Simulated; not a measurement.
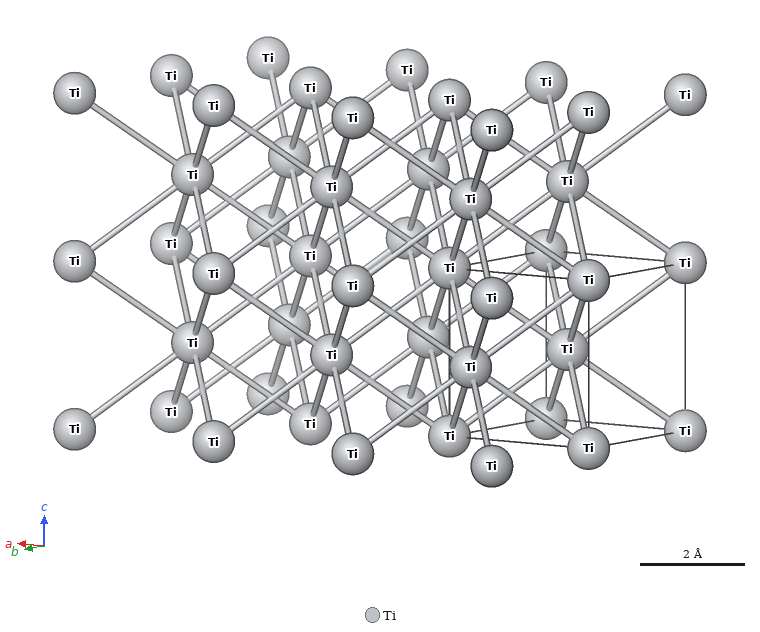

Figure 1. The input geometry (ball-and-stick view of the cell 2 times as large as that of the calculation, set on its symmetry axes, repeated 3 × 2 × 2, seen at an oblique angle).

# Band-structure calculation of Ti

- system: Ti (Im-3m, 1 atom in the cell)
- method: DFT, PBE, PAW with the program's default frozen-core files, scalar-relativistic, no spin polarisation

The structure derives from an entry of the Crystallography Open Database. It belongs to a series of runs on one base structure; here: PAW files in place of LAPW.

## Input
```yaml
crystal:
  lattice:
    - [-1.641, 1.641, 1.641]
    - [1.641, -1.641, 1.641]
    - [1.641, 1.641, -1.641]
  atoms:
    - { symbol: Ti, position: [0.0, 0.0, 0.0] }
kpoints:
  mp_grid: { grid: [14, 14, 14] }
  band_path:
    path:
      - [0.0, 0.0, 0.0]
      - [0.5, -0.5, 0.5]
      - [0.0, 0.0, 0.5]
      - [0.0, 0.0, 0.0]
      - [0.25, 0.25, 0.25]
      - [0.5, -0.5, 0.5]
      - [0.25, 0.25, 0.25]
      - [0.0, 0.0, 0.5]
    npoints: 14
scf:
  occupations: { method: fermi_dirac, width: 0.05 }
hamiltonian:
  xc: pbe
  pseudopotentials: { kind: paw }
output:
  forces: true
  stress: true
  eigenvalues: true
  efg: { contact_densities: true }
  populations: true
  bader: true
  dos: { projected: true, de: 0.2, e_range: [-14, 8] }
  write_density: true
  write_potential: true
  elf: true
  volumetric_format: npy
```

Hardware: 1 thread of Arm Neoverse V1, 112 GiB of memory available, shared host.

Command:
```bash
dft run input.yaml --threads 1 --pin off --max-ram 3072MiB --backend cpu --events-out ev --progress --plain --runs-dir out
```

## Log
```
Engine: dft, aarch64-unknown-linux-gnu
Pseudopotentials: kind: paw
Pseudopotential: Ti, paw, valence charge 12, recommended cutoff 420 eV (normal), Ti.paw
Functional definition: PBE
  parameter kappa = 0.804
  parameter beta = 0.06672455060314922
  exchange = pbe_x(kappa = kappa, mu = beta*pi^2/3)
  correlation = pbe_c(beta = beta)
Crystal: 1 atoms, lattice volume = 17.676 Å³
Basis set: ecut = 420 eV, 369 PW (Γ), exchange–correlation on 40×40×40 points (8 copies of the dense FFT grid, shifted against one another)
Bands: 10, of which v1, the nominal top of the filled ones, is band 6 counted from 1 (5 counted from 0)
Symmetry: 48 space group operations
Space group: Im-3m (ITA 229), of the structure as read, at distance tolerance 2.6e-5 Å
k-points: 104 of 2744
Non-local potential: Ti, projectors of the file, l = 0: 3, l = 1: 2, l = 2: 3, l = 3: 1
PAW form: soft (Blöchl's): semilocal exchange-correlation on the pseudo side does not see the compensation charge
PAW one-centre angular grid: Ti, 590 points (default); XC on 64 Gauss nodes
Initial density: superposition of atomic densities (neutral atoms: chi_scale 0, normalization atom), corrected by the library's trained network
Initial wavefunctions: pseudopotential atomic-orbital guess
Functional: x = pbe(κ = 0.804, μ = 0.2195149727645171), c = pbe(β = 0.06672455060314922)
SCF iter   1: F=—  HF=-2499.561552 eV  |F-HF|=—  |Δ(HF+E_count)|=         —  Δρ=2.11e-3  dr2=6.74e-4  ethr=1.77e-3  ⟨swp⟩=4.3  Hψ=5533  notcnv=0
preconditioner: auto → none  [metal: Δε(μ)=0.018 eV  Ē_g=4.042 eV  σ=0.050 eV  W_gap=0.09  n_scr=0 (ndim 8)  ℏωp=17.7 eV  f_vac=0.000  D(μ)=2.58/eV (n_scr^D=42)]
SCF iter   2: F=—  HF=-2499.561309 eV  |F-HF|=—  |Δ(HF+E_count)|=   2.43e-4  Δρ=1.12e-3  dr2=1.03e-4  ethr=5.62e-6  ⟨swp⟩=2.1  Hψ=2398  notcnv=0
SCF iter   3: F=—  HF=-2499.561300 eV  |F-HF|=—  |Δ(HF+E_count)|=   8.89e-6  Δρ=4.86e-4  dr2=1.10e-5  ethr=8.56e-7  ⟨swp⟩=2.4  Hψ=1610  notcnv=0
SCF iter   4: F=—  HF=-2499.561320 eV  |F-HF|=—  |Δ(HF+E_count)|=   1.95e-5  Δρ=8.29e-5  dr2=4.03e-7  ethr=9.17e-8  ⟨swp⟩=2.1  Hψ=1313  notcnv=0
iter 5 did not close the SCF: its close was put off for the readings that it lacked (scf_convergence_deferred on its scf_iter line)
SCF iter   5: F=-2499.561320 eV  HF=-2499.561320 eV  |F-HF|=4.84e-9  |Δ(HF+E_count)|=   5.74e-7  Δρ=7.78e-6  dr2=8.94e-9  ethr=3.36e-9  ⟨swp⟩=2.0  Hψ=1254  notcnv=0
SCF iter   6: F=-2499.561320 eV  HF=-2499.561320 eV  |F-HF|=1.47e-10  |Δ(HF+E_count)|=  5.13e-10  Δρ=1.15e-6  dr2=2.50e-10  ethr=7.45e-11  ⟨swp⟩=3.7  Hψ=4630  notcnv=0
SCF 1 converged in 6 iterations: F = -2499.561320 eV  dr2 = 2.50e-10
  greatest PAW one-centre occupation: 0.999 electrons in one spin orbital (limit 2), on the Ti atom at site 0 (counted from 0), in its partial waves of l = 0
```

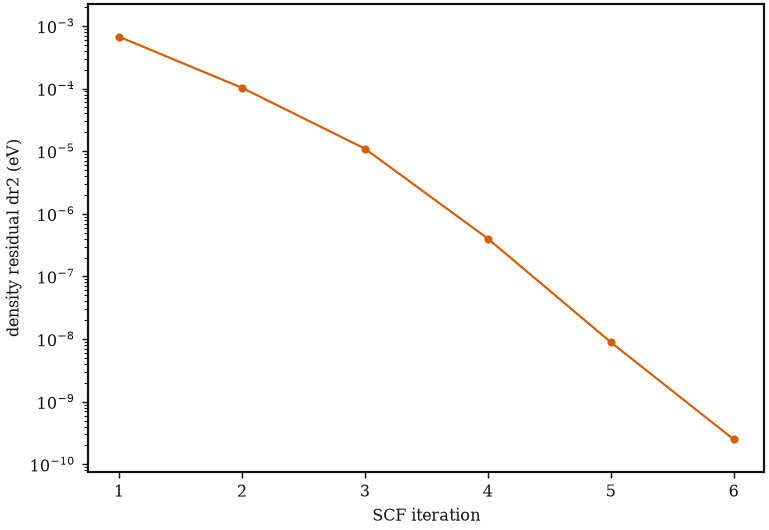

Figure 2. Convergence of the self-consistent field: density residual dr2 against the SCF iteration. The residual falls at every step.

```
NSCF: frozen V_eff on 99 k-points
SCF converged after 6 iterations
Free energy (F): -2499.561320 eV
Harris-Foulkes:  -2499.561320 eV  (|F-HF|=1.47e-10)
Internal energy: -2499.540641 eV  (E = F + TS)
E sigma→0 (E₀):  -2499.550981 eV
Entropy (-TS):   -0.020679 eV (-20.679 meV/atom)
Fermi energy:    12.846919 eV
--- Per-component energies (eV) ---
  E_band       = -160.231724
  E_kinetic    = 272.168399
  E_local      = -822.941699  (includes V_loc(G=0)·N_el)
  E_nonlocal   = 8.358984
  E_hartree    = 337.451151
  E_xc         = -97.260149
  E_vxc        = -121.660197  (∫ρ·V_xc dr)
  E_paw        = -1047.693943  (= ΣΔE_a)
  E_vpaw       = -171.060181  (= ΣTr[D̂ρ^β])
  E_aug_tail   = 0.000122  (compensation charges beyond the density's cutoff)
  E_ewald      = -1149.623506
  E_smearing   = -0.020679  (= −TS)
  E_closure    = 0.000000  (closes the sum)
  Σ components = -2499.561320   (vs F -2499.561320, Δ=0.00e0)
--- Forces (eV/Å), atoms counted from 1 ---
  atom   1  Ti     0.00000000    -0.00000000     0.00000000
  max |Σ_I F_I| component: 1.54e-32 eV/Å
--- Stress (GPa, compression-positive) ---
       -2.398178       0.000000       0.000000
        0.000000      -2.398178       0.000000
       -0.000000       0.000000      -2.398178
  P = ⅓ Tr σ = -2.3982 GPa (-23.982 kbar)
--- PAW observables at the nuclei: V_zz in 10²¹ V/m², potentials from the cell's mean, atoms counted from 1 ---
  atom   1  Ti V_zz =    -0.000000   η = 0.0000   by run symmetry: forbidden
            electrostatic potential = -2530.919649 V   contact ρ = 56790.500441 e/Å³
--- Band table (eV; the first three rows and the last of 104) ---
  k-point 0: bands = ["-43.6709", "-19.5610", "-19.5610", "-19.5610", "6.9622", "13.8300", "13.8300", "13.8300", "15.5534", "15.5534"]
  k-point 1: bands = ["-43.6649", "-19.5939", "-19.5712", "-19.5612", "7.1336", "13.7525", "13.8076", "13.9540", "15.4646", "15.5583"]
  k-point 2: bands = ["-43.6479", "-19.6852", "-19.5995", "-19.5617", "7.6281", "13.5423", "13.6966", "14.3141", "15.2988", "15.5776"]
  k-point 103: bands = ["-43.4610", "-20.0003", "-20.0003", "-20.0003", "10.8059", "10.8059", "16.6964", "16.6964", "16.6964", "21.0817"]
--- Löwdin populations: 1 site ---
  site symbol       q [e]
     0     Ti     11.8683
  spilling = 0.010978 (of n_electrons = 12.000000)
--- Bader charges: 1 site ---
  site symbol  charge [e]  shift [e]
     0     Ti      0.0000     0.0000
  estimated error of the sums over rays = 2.6e-7 e
```

## File bader_charges.tsv
```
# site	symbol	x_ang	y_ang	z_ang	partial_charge_e	electrons	volume_ang3	relative_density_drop	shared_charge_e	partial_wave_shift_e
# quadrature_error_electrons = 2.6e-7
0	Ti	0.0000	0.0000	0.0000	0.00000	22.00000	17.68	-	0.00000	0.00000
```

## File dos.tsv
```
# E-E_F[eV]	g_bin_mean(E)[states/eV]	N(E)
# format = dft-dos/2
# fermi_ev = 12.846919
# fermi_mp_grid = 14 14 14
# fermi_mp_shift = 0 0 0
# tetrahedron_fermi_ev = 12.850903
# g_bin_mean(E): the states in a bin one row spacing wide, centred on E, divided by that spacing. States that the method places at a single energy (under output.dos.method: tetrahedron, those of a tetrahedron whose four corners have one energy) are counted whole in the row whose bin holds that energy (on the edge of two bins, in the lower row). The sum of g_bin_mean over a run of rows, times the row spacing, is the number of states from half a spacing under the first of them to half a spacing over the last (a plain sum, not the trapezoid rule).
-14.000000	0.000000e0	8.000000e0
-13.800000	0.000000e0	8.000000e0
-13.600000	0.000000e0	8.000000e0
-13.400000	0.000000e0	8.000000e0
-13.200000	0.000000e0	8.000000e0
-13.000000	0.000000e0	8.000000e0
-12.800000	0.000000e0	8.000000e0
-12.600000	0.000000e0	8.000000e0
-12.400000	0.000000e0	8.000000e0
-12.200000	0.000000e0	8.000000e0
-12.000000	0.000000e0	8.000000e0
-11.800000	0.000000e0	8.000000e0
-11.600000	0.000000e0	8.000000e0
-11.400000	0.000000e0	8.000000e0
-11.200000	0.000000e0	8.000000e0
-11.000000	0.000000e0	8.000000e0
-10.800000	0.000000e0	8.000000e0
-10.600000	0.000000e0	8.000000e0
-10.400000	0.000000e0	8.000000e0
-10.200000	0.000000e0	8.000000e0
-10.000000	0.000000e0	8.000000e0
-9.800000	0.000000e0	8.000000e0
-9.600000	0.000000e0	8.000000e0
-9.400000	0.000000e0	8.000000e0
-9.200000	0.000000e0	8.000000e0
-9.000000	0.000000e0	8.000000e0
-8.800000	0.000000e0	8.000000e0
-8.600000	0.000000e0	8.000000e0
-8.400000	0.000000e0	8.000000e0
-8.200000	0.000000e0	8.000000e0
-8.000000	0.000000e0	8.000000e0
-7.800000	0.000000e0	8.000000e0
-7.600000	0.000000e0	8.000000e0
-7.400000	0.000000e0	8.000000e0
-7.200000	0.000000e0	8.000000e0
-7.000000	0.000000e0	8.000000e0
-6.800000	0.000000e0	8.000000e0
-6.600000	0.000000e0	8.000000e0
-6.400000	0.000000e0	8.000000e0
-6.200000	0.000000e0	8.000000e0
-6.000000	0.000000e0	8.000000e0
-5.800000	1.449338e-2	8.000294e0
-5.600000	4.350311e-2	8.006792e0
-5.400000	6.444443e-2	8.017579e0
-5.200000	7.851128e-2	8.032025e0
-5.000000	9.356447e-2	8.049101e0
-4.800000	1.094870e-1	8.069562e0
-4.600000	1.223425e-1	8.092687e0
-4.400000	1.377568e-1	8.118622e0
-4.200000	1.552496e-1	8.147911e0
-4.000000	1.716706e-1	8.180625e0
-3.800000	1.910791e-1	8.216769e0
-3.600000	2.142630e-1	8.257240e0
-3.400000	2.401780e-1	8.302600e0
-3.200000	2.720704e-1	8.353545e0
-3.000000	3.164737e-1	8.412084e0
-2.800000	3.750931e-1	8.480847e0
-2.600000	4.584776e-1	8.563181e0
-2.400000	7.335061e-1	8.674643e0
-2.200000	8.546645e-1	8.843161e0
-2.000000	9.321838e-1	9.015923e0
-1.800000	1.227622e0	9.230118e0
-1.600000	1.593575e0	9.516771e0
-1.400000	1.149038e0	9.806238e0
-1.200000	8.455392e-1	9.997059e0
-1.000000	6.786755e-1	1.015388e1
-0.800000	5.685454e-1	1.026962e1
-0.600000	1.941200e0	1.045525e1
-0.400000	2.517208e0	1.094524e1
-0.200000	2.708074e0	1.149010e1
0.000000	2.155728e0	1.199204e1
0.200000	2.602837e0	1.242116e1
0.400000	2.114058e0	1.295340e1
0.600000	1.533914e0	1.329524e1
0.800000	1.242365e0	1.357733e1
1.000000	4.820620e-1	1.375381e1
1.200000	3.161855e-1	1.381883e1
1.400000	4.410076e-1	1.388991e1
1.600000	5.965124e-1	1.399436e1
1.800000	9.181701e-1	1.413492e1
2.000000	1.502296e0	1.438410e1
2.200000	1.737150e0	1.470826e1
2.400000	2.432990e0	1.511283e1
2.600000	2.654201e0	1.563409e1
2.800000	2.605890e0	1.617689e1
3.000000	4.380589e0	1.671898e1
3.200000	2.627209e0	1.761624e1
3.400000	1.657940e0	1.800946e1
3.600000	1.300201e0	1.829400e1
3.800000	1.177444e0	1.855176e1
4.000000	6.323547e-1	1.872673e1
4.200000	5.989470e-1	1.884170e1
4.400000	5.606942e-1	1.896115e1
4.600000	4.998692e-1	1.906651e1
4.800000	4.687834e-1	1.916351e1
5.000000	4.382080e-1	1.925391e1
5.200000	4.181862e-1	1.933965e1
5.400000	3.942427e-1	1.942090e1
5.600000	3.695806e-1	1.949722e1
5.800000	3.482914e-1	1.956899e1
6.000000	3.232417e-1	1.963630e1
6.200000	2.953868e-1	1.969811e1
6.400000	2.703779e-1	1.975466e1
6.600000	2.489649e-1	1.980640e1
6.800000	2.299998e-1	1.985453e1
7.000000	2.116008e-1	1.989732e1
7.200000	1.384714e-1	1.993423e1
7.400000	1.047944e-1	1.995731e1
7.600000	7.612599e-2	1.997637e1
7.800000	4.574711e-2	1.998826e1
8.000000	3.622499e-2	1.999518e1
```

## File populations.tsv
```
# site	symbol	l	j	q
# orbitals = lowdin
# n_electrons = 12.000000
# spilling = 0.010978
0	Ti	0_3S	-	1.927036
0	Ti	0_4S	-	0.914427
0	Ti	1_3P	-	5.988167
0	Ti	2_3D	-	3.038635
```

## File rho_z.tsv
```
# z_ang	rho[e/angstrom^3]
# format = dft-planar-average/11
# lattice	-1.641000000	1.641000000	1.641000000
# lattice	1.641000000	-1.641000000	1.641000000
# lattice	1.641000000	1.641000000	-1.641000000
# sites	1
# site	22	0.000000000	0.000000000	0.000000000
0.000000	1.474003e0
0.142115	1.418547e0
0.284230	1.258117e0
0.426344	1.017965e0
0.568459	7.489162e-1
0.710574	5.113738e-1
0.852689	3.452816e-1
0.994803	2.532037e-1
1.136918	2.110190e-1
1.279033	1.933298e-1
1.421148	1.881694e-1
1.563262	1.933298e-1
1.705377	2.110190e-1
1.847492	2.532037e-1
1.989607	3.452816e-1
2.131722	5.113738e-1
2.273836	7.489162e-1
2.415951	1.017965e0
2.558066	1.258117e0
2.700181	1.418547e0
```

## File v_z.tsv
```
# z_ang	v_es[eV]	v_tot[eV]
# format = dft-planar-average/11
# xc	pbe
# density_cutoff_ev	1680
# datasets	Ti=:simpson_from_first_knot:soft
# lattice	-1.641000000	1.641000000	1.641000000
# lattice	1.641000000	-1.641000000	1.641000000
# lattice	1.641000000	1.641000000	-1.641000000
# sites	1
# site	22	0.000000000	0.000000000	0.000000000
0.000000	6.169247e-1	-1.223257e1
0.142115	8.512214e-1	-1.192658e1
0.284230	1.550093e0	-1.099992e1
0.426344	2.701225e0	-9.468783e0
0.568459	4.268754e0	-7.387204e0
0.710574	6.154667e0	-4.878049e0
0.852689	8.175193e0	-2.217646e0
0.994803	1.007201e1	2.190538e-1
1.136918	1.154333e1	2.039121e0
1.279033	1.236828e1	2.987711e0
1.421148	1.260478e1	3.232203e0
1.563262	1.236828e1	2.987711e0
1.705377	1.154333e1	2.039121e0
1.847492	1.007201e1	2.190538e-1
1.989607	8.175193e0	-2.217646e0
2.131722	6.154667e0	-4.878049e0
2.273836	4.268754e0	-7.387204e0
2.415951	2.701225e0	-9.468783e0
2.558066	1.550093e0	-1.099992e1
2.700181	8.512214e-1	-1.192658e1
```

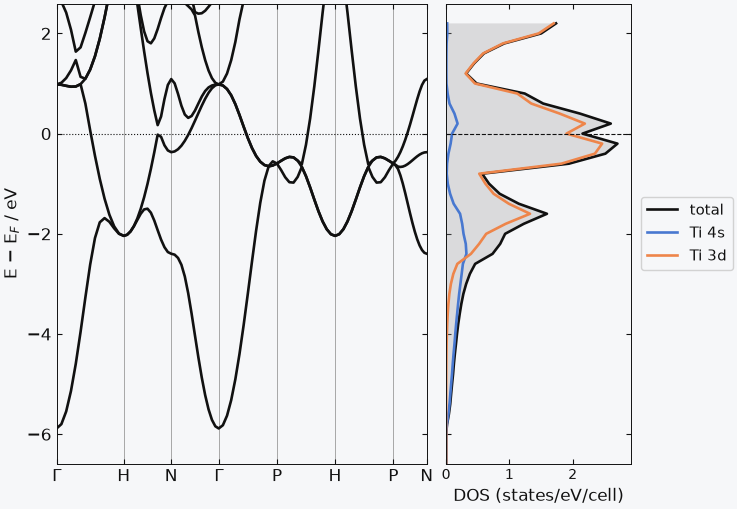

Figure 3. Band structure along Γ–H–N–Γ–P–H–P–N and density of states (projected on Löwdin-orthogonalised atomic shells), with energies from the Fermi level. Bands cross the Fermi level: a metal at this level of theory.

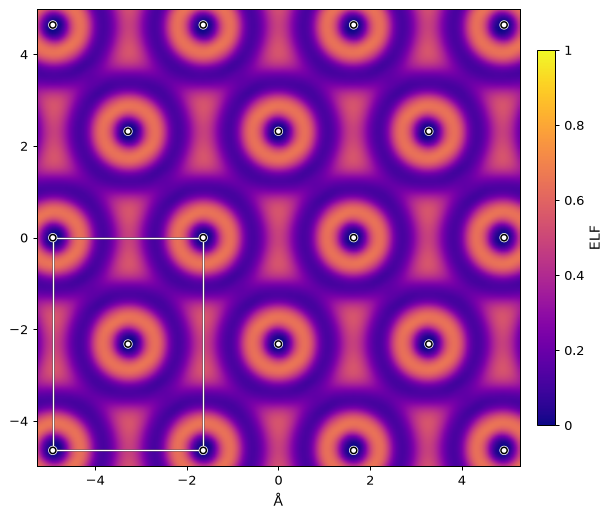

Figure 4. ELF on the (011̄) plane of the conventional cell. Circles mark the nuclei in the plane (Ti). Ti–Ti (2.84 Å): the ELF is about 0.20 at the midpoint (no localised pair between them). The ELF has a maximum of about 0.55 in the space between the atoms. The strong features right at Ti lie inside the PAW spheres (semicore, d or f shells) and say nothing about bonding. In a PAW calculation such maps are meaningful between the atoms, not at the nuclei.

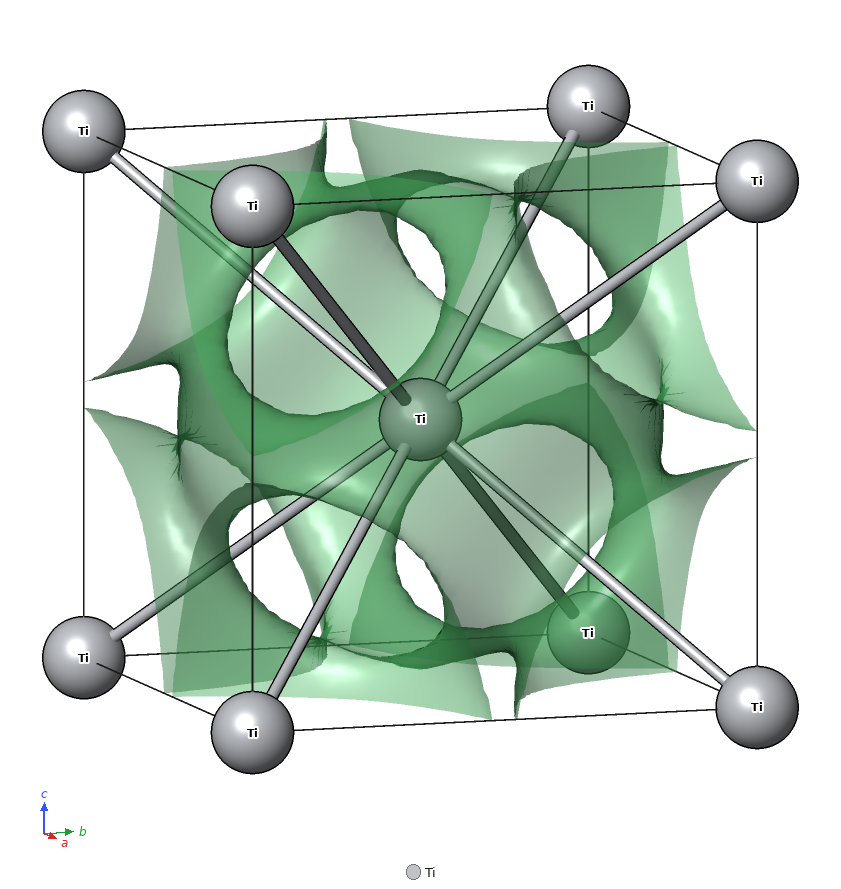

Figure 5. Isosurface of the electron localisation function at 0.45 (green), seen slightly off an axis. Only the valence region is drawn (cores and ρ < 0.01 e/Å³ removed). Sticks mark near contacts. The outline is the cell set on symmetry axes. Values along some short contacts: Ti–Ti (2.84 Å): the ELF is about 0.20 at the midpoint; no shared electron pair.

## Summary

| quantity | value |
| --- | --- |
| outcome | converged |
| space group (tolerance 0.01 Å) | Im-3m (229) |
| electrons treated | 12 |
| free energy | −2499.5613 eV |
| Fermi energy | 12.847 eV |
| pressure | −2.40 GPa |
| field gradient V_zz (10²¹ V/m²) | zero at all sites |
| electronic character | metal |
| largest force (length of the vector) | under 0.001 eV/Å |
| wall time | 6.6 s |
| peak memory | 0.33 GiB |
